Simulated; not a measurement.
## In8Ga16SN23: single-point calculation (part 3 of 3)

The same run, continued: In8Ga16SN23 (defect cell, 48 atoms in the cell); DFT PBE, scalar-relativistic, plane waves, PAW, spin-polarised; cutoff 420 eV, 2×2×2 k-mesh, Gaussian smearing of 0.05 eV, collinear spins. The structure derives from a Materials Project entry.

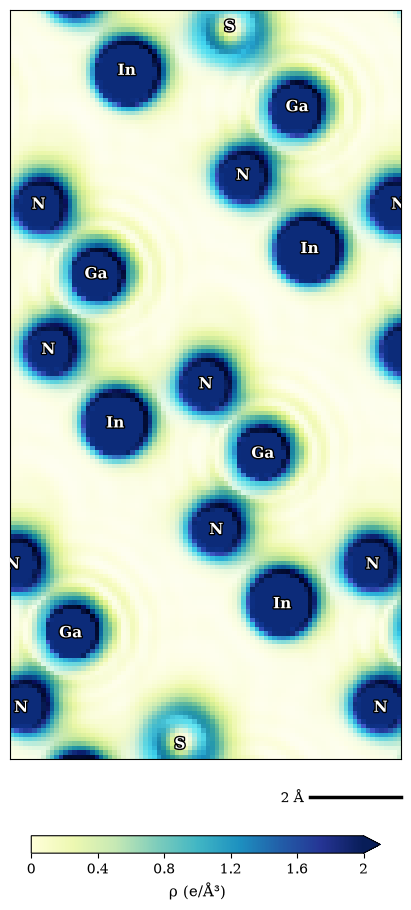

Fig. 1: Valence pseudo-density on the (101) plane of the calculation cell. Ga–N (1.92 Å): the density is about 0.74 e/Å³ at the midpoint. Ga–S (2.30 Å): the density is about 0.57 e/Å³ at the midpoint, with its minimum of 0.43 e/Å³ about 1.0 Å from Ga. In–S (2.46 Å): the density is about 0.49 e/Å³ at the midpoint. Ga–N (1.97 Å): ρ at the midpoint is about 0.61 e/Å³. In–N (2.17 Å): ρ is about 0.56 e/Å³ halfway. Away from the nuclei the density in this plane falls to 0.008 e/Å³ at its lowest. In a PAW calculation such maps are meaningful between the atoms, not at the nuclei.

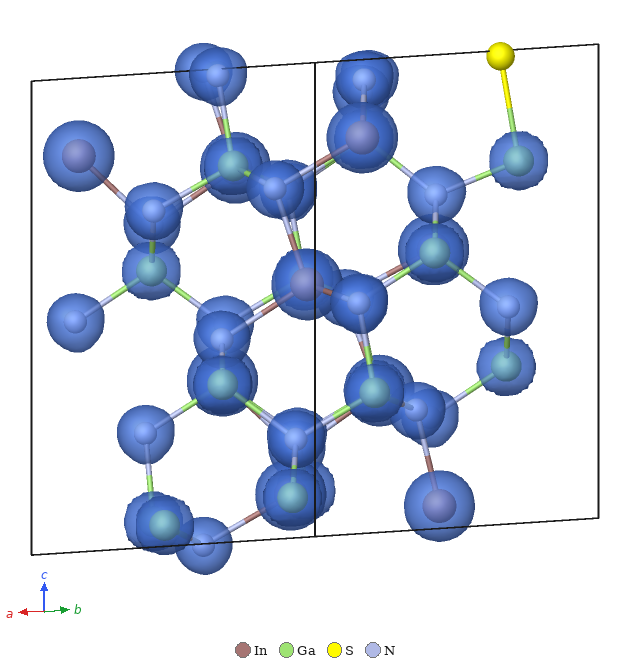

Fig. 2: Isosurface of the valence pseudo-density at 1.5 e/Å³ (blue), seen along [110]. Sticks mark near contacts. The outline is the calculation cell. At this value the density breaks into separate islands; it holds about 60 % of the electrons treated as valence (semicore included). It is pinched off along the Ga–N (1.92 Å), In–N (2.14 Å), Ga–S (2.29 Å) and In–S (2.46 Å) contacts. On the grid the lowest density along these lines, outside the cores, is 0.72 e/Å³ (Ga–N, 1.92 Å), 0.61 e/Å³ (In–N, 2.14 Å), 0.44 e/Å³ (Ga–S, 2.29 Å) and 0.47 e/Å³ (In–S, 2.46 Å).

Summary

```csv
quantity,value
outcome,converged
electrons treated,433
free energy,−115055.9205 eV
Fermi energy,12.346 eV
gap on the k-point mesh,none (metallic)
net moment of the cell,0.00 μB
integrated absolute moment,0.00 μB
largest force (length of the vector),0.011 eV/Å
wall time,2.2 min (CPU time 18 min)
peak memory,6.4 GiB
```

Notes

The program warns: starting moments were lost or changed.
